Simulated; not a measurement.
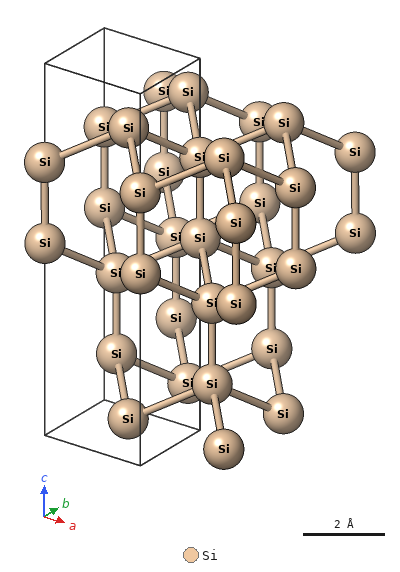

This is the input geometry for a relaxation of a crystal of Si (set up in P-1). The picture is a ball-and-stick view of the larger cell on standard axes (3 times the calculation's cell), repeated 2 × 2 × 1 with one cell outlined, seen slightly off an axis.

All numbers below come from DFT PBE, scalar-relativistic, plane waves, PAW.

Input
```yaml
crystal:
  lattice:
    - [0.0, 2.7348811941, 2.7348811941]
    - [2.7348811941, 0.0, 2.7348811941]
    - [2.7348811941, 2.7348811941, 0.0]
  atoms:
    - { symbol: Si, position: [0.5212810182, 0.5111286326, 0.5146680699] }
    - { symbol: Si, position: [0.7287189818, 0.7388713674, 0.7353319301] }
basis:
  ecutwfc: 420
kpoints:
  mp_grid: { grid: [8, 8, 8] }
hamiltonian:
  xc: pbe
scf:
  occupations: { method: gaussian, width: 0.05 }
output:
  forces: true
  stress: true
  eigenvalues: true
relax:
  adjacent_minimum: "off"
  f_tol: 0.01
  max_steps: 80
  cell: { stress_tol: 0.1 }
```

Run as
```bash
dft run input.yaml --threads 2 --pin off --max-ram 5120MiB --backend cpu --events-out ev --progress --plain --runs-dir out
```

Q: What does the optimiser find from here?

A: Over 3 accepted moves (4 points after the start) the energy falls by 0.754 eV per cell of the calculation. Largest force component: 3.3 eV/Å at the start, 0.0017 eV/Å at the end. The pressure goes from 4.30 to 0.00 GPa. The SCF was repeated once at an unchanged geometry on a basis and grid sized afresh for the cell, which shifted the energy by less than 0.05 meV per cell of the calculation at most. The largest moves, 0.15 Å, are those of Si1 and Si2. Si1 goes along [0 −1 −3]. The cell doesn't change. Near-neighbour distances that change, for instance: Si1–Si2 2.072 → 2.369 Å, Si1–Si2 (another image) 2.517 → 2.369 Å, Si1–Si2 (another image) 2.478 → 2.369 Å, Si1–Si2 (another image) 2.456 → 2.369 Å. Bond angles that change, for instance: Si2–Si1–Si2 101.5° → 109.5°, Si2–Si1–Si2 117.1° → 109.5°, Si2–Si1–Si2 102.1° → 109.5°. Within 0.06 Å the space group is C2/m at the start and Fd-3m at the end; at a tighter tolerance it can be lower.

The end point in the same view:

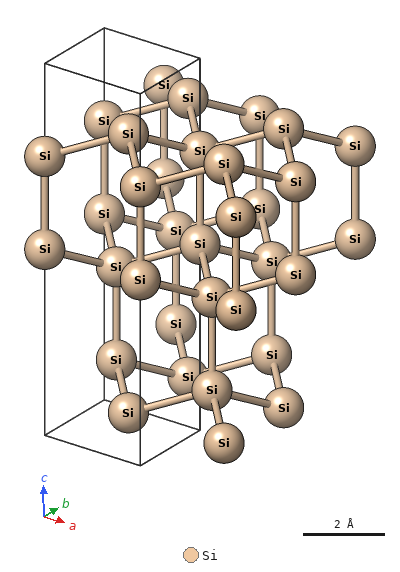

Time and hardware: the PBE cell relaxation behind this (2 atoms in its input) took 22 s of wall time on 2 threads of Intel Xeon Platinum 8259CL (Skylake/Cascade Lake), with a peak memory of 0.45 GiB. The host was shared with other jobs. The program was a development build.
